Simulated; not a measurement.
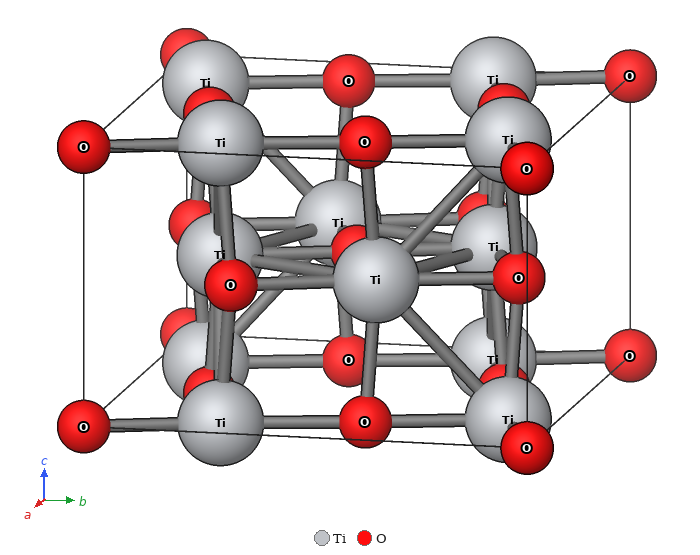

This ball-and-stick model is shown slightly off an axis. The conventional unit cell is outlined; an atom on or near a face, edge or corner is repeated at each equivalent position.

Size of the cell: a = 6.61 Å, b = 6.61 Å, c = 4.15 Å, α = 90.00°, β = 90.00°, γ = 90.00°.

Bonding distances used: O–Ti up to 2.62 Å, Ti–Ti up to 2.94 Å (cut-off distances).

The composition is Ti$_{4}$O$_{5}$.

What kind of lattice is this?

Body-centred tetragonal.

Which of the 230 space groups is it?

I4/m (No. 87), with Ti on 8h, O on 8h and O on 2a.

How do the bonded atoms link up through the crystal?

The bonds build a three-dimensional framework.

The initial geometry was a structure listed in the Materials Project. Earlier steps of the study, as a rule a relaxation of our own, may have changed the cell and positions, so they can lie some per cent off the listed ones. It was set up as input for a calculation with the program.

Timing: the r2SCAN+U single point behind this (9 atoms in its input) was stopped at its time limit after 3.8 min of wall time on 2 threads of Arm Neoverse V1, with a peak memory of 1.2 GiB. The host was shared with other jobs. The program was a development build.
